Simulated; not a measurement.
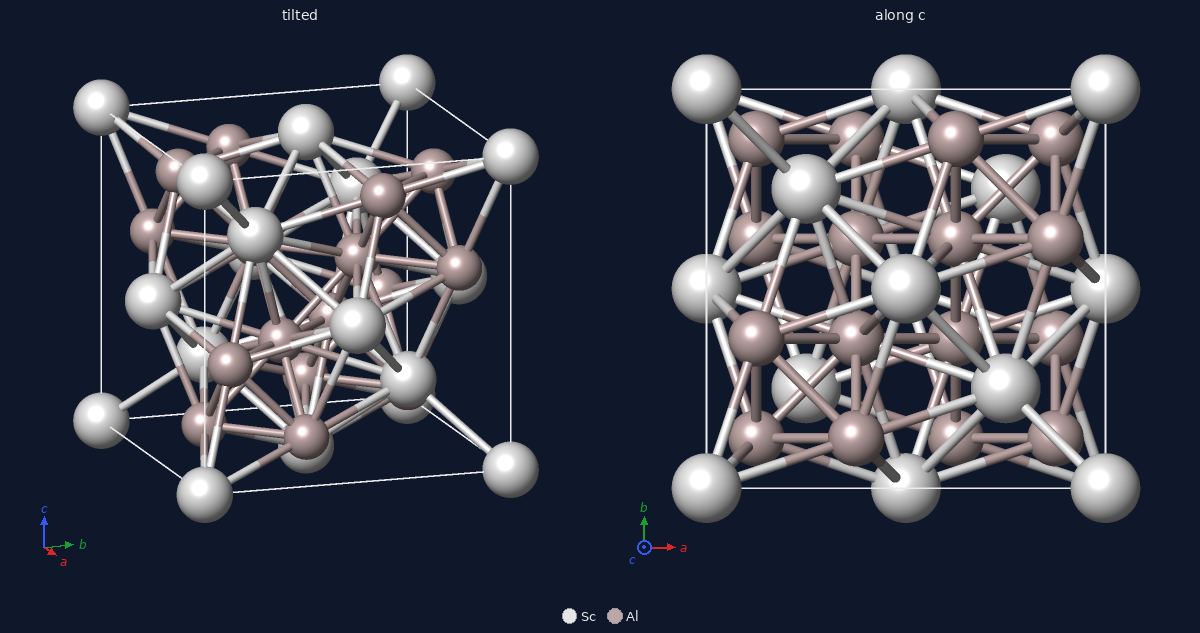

Ball-and-stick drawing of the structure, looking slightly off an axis and along the c axis. Thin lines show the conventional unit cell, with boundary atoms drawn in all their periodic places.

ScAl₂, space group Fd-3m (No. 227), a = 7.57 Å, b = 7.57 Å, c = 7.57 Å, α = 90.00°, β = 90.00°, γ = 90.00°.

All computed values are from DFT r2SCAN, scalar-relativistic, plane waves, PAW. Settings: cutoff 500 eV, k-points about 0.18 Å⁻¹ apart, Gaussian smearing of 0.1 eV, no spin polarisation.

**What is the band gap, if any?**

No gap: in this calculation bands cross the Fermi level.

**Give the pressure and its sign.**

The computed pressure is -0.4 GPa (stretched: it would shrink).

It goes back to a structure listed in the Materials Project. The cell was then strained or its atoms displaced on purpose. A calculation with the program used it as input.

Time and hardware: the r2SCAN single point behind this (6 atoms in its input) took 24 s of wall time on one thread of Arm Neoverse N1. The host was shared, so the time is rough. The program was a development build.
